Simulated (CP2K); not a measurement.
# Single-point calculation, with input and output: Zn2SeS

Zn2SeS (P-4m2, 4 atoms in the cell), computed with with the settings of its input (CP2K 2026.2).

The structure derives from a Materials Project entry. The geometry comes from this level: r2SCAN. It belongs to a series of runs on one base structure; here: EPS_SCF = 1e-9.

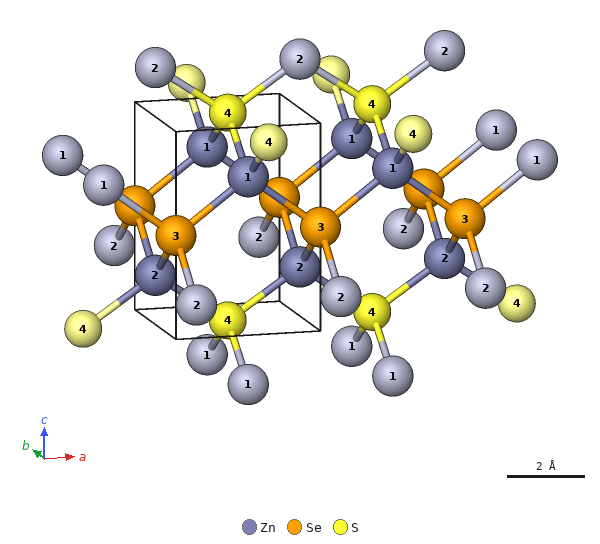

**Figure 1.** The structure (ball-and-stick view of the cell of the calculation, repeated 2 × 1 × 1, seen slightly off an axis; neighbours outside the cell are drawn fainter; atoms are numbered from 1 in the order of the input). Near neighbours in the crystal (not all of them lie inside the picture): Zn has 2 S at 2.35 Å and 2 Se at 2.43 Å; Se has 4 Zn at 2.43 Å; S has 4 Zn at 2.35 Å.

The input:
```
&GLOBAL
 PROJECT run
 RUN_TYPE ENERGY_FORCE
 PRINT_LEVEL LOW
&END GLOBAL
&FORCE_EVAL
 METHOD QS
 STRESS_TENSOR ANALYTICAL
 &DFT
  BASIS_SET_FILE_NAME BASIS_MOLOPT
  POTENTIAL_FILE_NAME GTH_POTENTIALS
  &QS
   EXTRAPOLATION USE_GUESS
  &END QS
  &MGRID
   CUTOFF 500
   REL_CUTOFF 50
  &END MGRID
  &XC
   &XC_FUNCTIONAL PBE
   &END XC_FUNCTIONAL
  &END XC
  &KPOINTS
   SCHEME MONKHORST-PACK 5 5 5
   SYMMETRY F
   FULL_GRID F
  &END KPOINTS
  &SCF
   ADDED_MOS 10
   EPS_SCF 1e-9
   MAX_SCF 80
   &DIAGONALIZATION
   &END DIAGONALIZATION
   &MIXING
    METHOD BROYDEN_MIXING
    ALPHA 0.3
   &END MIXING
   &SMEAR
    METHOD FERMI_DIRAC
    ELECTRONIC_TEMPERATURE [K] 232
   &END SMEAR
   &PRINT
    &ITERATION_INFO
    &END ITERATION_INFO
   &END PRINT
  &END SCF
  &PRINT
   &BAND_STRUCTURE
    FILE_NAME bands.bs
    ADDED_MOS 6
    &KPOINT_SET
     UNITS B_VECTOR
     SPECIAL_POINT 0.00000000 0.00000000 0.00000000
     NPOINTS 0
    &END KPOINT_SET
    &KPOINT_SET
     UNITS B_VECTOR
     SPECIAL_POINT 0.00000000 0.50000000 0.00000000
     NPOINTS 0
    &END KPOINT_SET
    &KPOINT_SET
     UNITS B_VECTOR
     SPECIAL_POINT 0.50000000 0.50000000 0.00000000
     NPOINTS 0
    &END KPOINT_SET
    &KPOINT_SET
     UNITS B_VECTOR
     SPECIAL_POINT 0.00000000 0.00000000 0.50000000
     NPOINTS 0
    &END KPOINT_SET
    &KPOINT_SET
     UNITS B_VECTOR
     SPECIAL_POINT 0.00000000 0.50000000 0.50000000
     NPOINTS 0
    &END KPOINT_SET
    &KPOINT_SET
     UNITS B_VECTOR
     SPECIAL_POINT 0.50000000 0.50000000 0.50000000
     NPOINTS 0
    &END KPOINT_SET
   &END BAND_STRUCTURE
  &END PRINT
 &END DFT
 &SUBSYS
  &CELL
   A 3.90907921 0.00000000 0.00000000
   B 0.00000000 3.90907921 0.00000000
   C -0.00000000 0.00000000 5.52264791
  &END CELL
  &COORD
   SCALED
   Zn 0.50000000 -0.00000000 0.76291124
   Zn -0.00000000 0.50000000 0.23708876
   Se -0.00000000 0.00000000 0.50000000
   S 0.50000000 0.50000000 0.00000000
  &END COORD
  &KIND Zn
   BASIS_SET SZV-MOLOPT-SR-GTH
   POTENTIAL GTH-PBE
  &END KIND
  &KIND Se
   BASIS_SET SZV-MOLOPT-SR-GTH
   POTENTIAL GTH-PBE
  &END KIND
  &KIND S
   BASIS_SET SZV-MOLOPT-SR-GTH
   POTENTIAL GTH-PBE
  &END KIND
 &END SUBSYS
 &PRINT
  &STRESS_TENSOR
  &END STRESS_TENSOR
  &FORCES
  &END FORCES
 &END PRINT
&END FORCE_EVAL
```

Hardware: 2 threads of Arm Neoverse V2, 24 GiB of memory available, shared host.

Launched with:
```bash
cp2k.psmp -i run.inp
```

Output:
```
1xuq3m

 CP2K| version string:                                       CP2K version 2026.2
 CP2K|            -lib tblite libvori libbqb
 CP2K| Input file name                                                   run.inp

 GLOBAL| Force Environment number                                              1
 GLOBAL| Cholesky decomposition library                                ScaLAPACK
 GLOBAL| Direct generalized diagonalization requested                          F
 GLOBAL| Matrix multiplication library                                 ScaLAPACK

 GENERATE|  Preliminary Number of Bonds generated:                             0
 GENERATE|  Achieved consistency in connectivity generation.

 *******************************************************************************
 *******************************************************************************
 **                                                                           **
 **     #####                         ##              ##                      **
 **    ##   ##            ##          ##              ##                      **
 **   ##     ##                       ##            ######                    **
 **   ##     ##  ##   ##  ##   #####  ##  ##   ####   ##    #####    #####    **
 **   ##     ##  ##   ##  ##  ##      ## ##   ##      ##   ##   ##  ##   ##   **
 **   ##  ## ##  ##   ##  ##  ##      ####     ###    ##   ######   ######    **
 **    ##  ###   ##   ##  ##  ##      ## ##      ##   ##   ##       ##        **
 **     #######   #####   ##   #####  ##  ##  ####    ##    #####   ##        **
 **           ##                                                    ##        **
 **                                                                           **
 **                                                ... make the atoms dance   **
 **                                                                           **
 **                      J. Chem. Phys. 152, 194103 (2020)                    **
 **                                                                           **
 *******************************************************************************

 *** available. The full set of unoccupied MOs will be used. Use           ***
 *** 'ADDED_MOS -1' to always use all available MOs and to get rid of this ***
 *** warning.                                                              ***

 TOTAL NUMBERS AND MAXIMUM NUMBERS

  Total number of            - Atomic kinds:                                   3
                             - Atoms:                                          4
                             - Shell sets:                                     4
                             - Shells:                                        10
                             - Primitive Cartesian functions:                 20
                             - Cartesian basis functions:                     28
                             - Spherical basis functions:                     26

  Maximum angular momentum of- Orbital basis functions:                        2
                             - Local part of the GTH pseudopotential:          0
                             - Non-local part of the GTH pseudopotential:      4

 SCF PARAMETERS         Density guess:                                    ATOMIC
                        --------------------------------------------------------
                        max_scf:                                              80
                        max_scf_history:                                       0
                        max_diis:                                              4
                        --------------------------------------------------------
                        eps_scf:                                        1.00E-09
                        eps_scf_history:                                0.00E+00
                        eps_diis:                                       1.00E-01
                        eps_eigval:                                     1.00E-05
                        --------------------------------------------------------
                        level_shift [a.u.]:                             0.000000
                        added MOs                                         8    0
                        --------------------------------------------------------
                        Mixing method:                            BROYDEN_MIXING
                                                charge density mixing in g-space
                        --------------------------------------------------------
                        Smear method:                                FERMI_DIRAC
                        Electronic temperature [K]:                        232.0
                        Electronic temperature [a.u.]:                  7.35E-04
                        Accuracy threshold:                             1.00E-10
                        --------------------------------------------------------
                        No outer SCF

 Extrapolation method: initial_guess

 Number of electrons:                                                         36
 Number of occupied orbitals:                                                 18
 Number of molecular orbitals:                                                26

 Number of orbital functions:                                                 26
 Number of independent orbital functions:                                     26

 SCF WAVEFUNCTION OPTIMIZATION

  ------------------------------------------------------------------------------
     1 NoMix/Diag. 0.30E+00    0.2     1.24373213      -140.6094905143 -1.41E+02
     2 Broy./Diag. 0.30E+00    0.2     0.15825127      -141.6097418403 -1.00E+00
     3 Broy./Diag. 0.30E+00    0.3     0.09802595      -141.0949195532  5.15E-01
     4 Broy./Diag. 0.30E+00    0.3     0.01572883      -140.7855375712  3.09E-01
     5 Broy./Diag. 0.30E+00    0.3     0.00573481      -140.7316038254  5.39E-02
     6 Broy./Diag. 0.30E+00    0.3     0.00228885      -140.7240280779  7.58E-03
     7 Broy./Diag. 0.30E+00    0.3     0.00028648      -140.7178126159  6.22E-03
     8 Broy./Diag. 0.30E+00    0.3     0.00018903      -140.7177681465  4.45E-05
     9 Broy./Diag. 0.30E+00    0.3     0.00000648      -140.7180987488 -3.31E-04
    10 Broy./Diag. 0.30E+00    0.3     0.00001093      -140.7180846607  1.41E-05
    11 Broy./Diag. 0.30E+00    0.3     0.00000303      -140.7180650873  1.96E-05
    12 Broy./Diag. 0.30E+00    0.3     0.00000094      -140.7180619612  3.13E-06
    13 Broy./Diag. 0.30E+00    0.3     0.00000064      -140.7180644086 -2.45E-06
    14 Broy./Diag. 0.30E+00    0.3     0.00000011      -140.7180657246 -1.32E-06
    15 Broy./Diag. 0.30E+00    0.3     0.00000005      -140.7180660741 -3.50E-07
    16 Broy./Diag. 0.30E+00    0.3     0.00000004      -140.7180662993 -2.25E-07
    17 Broy./Diag. 0.30E+00    0.3     3.0456E-09      -140.7180664019 -1.03E-07
    18 Broy./Diag. 0.30E+00    0.3     2.6682E-09      -140.7180664006  1.34E-09
    19 Broy./Diag. 0.30E+00    0.3     3.2382E-09      -140.7180663842  1.64E-08
    20 Broy./Diag. 0.30E+00    0.3     1.9248E-10      -140.7180663812  3.00E-09

  *** SCF run converged in    20 steps ***

  Electronic density on regular grids:        -35.9999999901        0.0000000099
  Core density on regular grids:               35.9999999959       -0.0000000041
  Total charge density on r-space grids:        0.0000000058
  Total charge density g-space grids:           0.0000000058

  Overlap energy of the core charge distribution:               0.00000001223049
  Self energy of the core charge distribution:               -203.39271541343484
  Core Hamiltonian energy:                                     61.64298113059631
  Hartree energy:                                              23.58474279255844
  Exchange-correlation energy:                                -22.55307490314101
  Electronic entropic energy:                                  -0.00000000000000
  Fermi energy:                                                 0.18327631909415

  Total energy:                                              -140.71806638119060
  Total energy (extrapolated to T->0):                       -140.71806638119060

 KPOINTS| Band Structure Calculation
 KPOINTS| Number of k-point sets                                               6
 KPOINTS| Number of added MOs/bands                                            6
 KPOINTS| Number of k-points in set    1                                       1
 KPOINTS| In units of b-vector [2pi/Bohr]
 KPOINTS| Special point     1 not specifi     0.000000     0.000000     0.000000
 KPOINTS| Time for k-point line                                            0.001
 KPOINTS| Number of k-points in set    2                                       1
 KPOINTS| In units of b-vector [2pi/Bohr]
 KPOINTS| Special point     1 not specifi     0.000000     0.500000     0.000000
 KPOINTS| Time for k-point line                                            0.001
 KPOINTS| Number of k-points in set    3                                       1
 KPOINTS| In units of b-vector [2pi/Bohr]
 KPOINTS| Special point     1 not specifi     0.500000     0.500000     0.000000
 KPOINTS| Time for k-point line                                            0.001
 KPOINTS| Number of k-points in set    4                                       1
 KPOINTS| In units of b-vector [2pi/Bohr]
 KPOINTS| Special point     1 not specifi     0.000000     0.000000     0.500000
 KPOINTS| Time for k-point line                                            0.001
 KPOINTS| Number of k-points in set    5                                       1
 KPOINTS| In units of b-vector [2pi/Bohr]
 KPOINTS| Special point     1 not specifi     0.000000     0.500000     0.500000
 KPOINTS| Time for k-point line                                            0.001
 KPOINTS| Number of k-points in set    6                                       1
 KPOINTS| In units of b-vector [2pi/Bohr]
 KPOINTS| Special point     1 not specifi     0.500000     0.500000     0.500000
 KPOINTS| Time for k-point line                                            0.001

 ENERGY| Total FORCE_EVAL ( QS ) energy [hartree]           -140.718066382885610

 FORCES| Atomic forces [hartree/bohr]
 FORCES|   Atom     x               y               z               |f|
 FORCES|      1  2.88909395E-08  2.83233788E-08  1.57531654E-02   1.57531654E-02
 FORCES|      2  2.83206837E-08  2.88883683E-08 -1.57531657E-02   1.57531657E-02
 FORCES|      3 -1.26211347E-10 -1.26833178E-10 -4.65741396E-09   4.66084979E-09
 FORCES|      4  1.07611211E-11  1.13092964E-10  4.77673505E-09   4.77808577E-09
 FORCES| Sum     5.70961730E-08  5.71980068E-08 -1.92928018E-10
 FORCES| Total atomic force                                       8.08184519E-08

 STRESS| Analytical stress tensor [bar]
 STRESS|                        x                   y                   z
 STRESS|      x        3.19679162647E+04   1.30004461279E-02   1.86345565471E-03
 STRESS|      y        1.30004461279E-02   3.19679414619E+04  -1.63964443956E-03
 STRESS|      z        1.86345565471E-03  -1.63964443956E-03   3.95344141190E+04
 STRESS| 1/3 Trace                                             3.44900906152E+04
 STRESS| Determinant                                           4.04021342509E+13

 STRESS| Eigenvectors and eigenvalues of the analytical stress tensor [bar]
 STRESS|                        1                   2                   3
 STRESS| Eigenvalues   3.19679107598E+04   3.19679469668E+04   3.95344141190E+04
 STRESS|      x           0.920847661712      0.389922535793      0.000000246277
 STRESS|      y          -0.389922535793      0.920847661712     -0.000000216698
 STRESS|      z          -0.000000311279      0.000000103517      1.000000000000
```

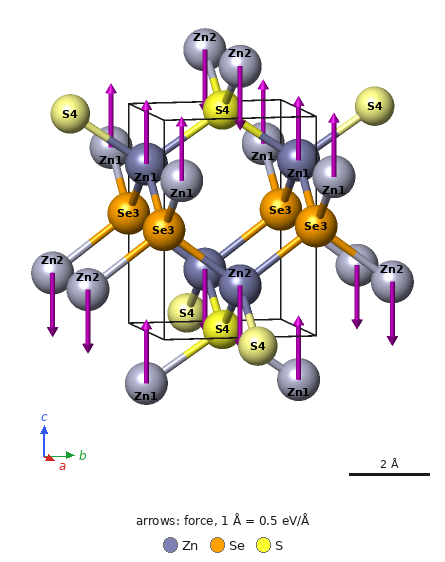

**Figure 2.** Forces on the atoms as pink arrows (ball-and-stick view of the cell of the calculation, seen slightly off an axis; neighbours outside the cell are drawn fainter; atoms are numbered from 1 in the order of the input). The largest act on Zn1, Zn2 (0.81 eV/Å). The geometry is not a stationary point of this energy.

Key numbers:

| quantity | value |
| --- | --- |
| outcome | converged |
| space group (tolerance 0.01 Å) | P-4m2 (115) |
| electrons treated | 36 |
| free energy | −3829.1336 eV |
| band gap | 1.94 eV |
| pressure | 3.45 GPa |
| largest force (length of the vector) | 0.810 eV/Å |
| wall time | 5.9 s (CPU time 11 s) |
| peak memory | 0.27 GiB |

Remarks:

Settings chosen away from the usual ones: EPS_SCF = 1e-9.
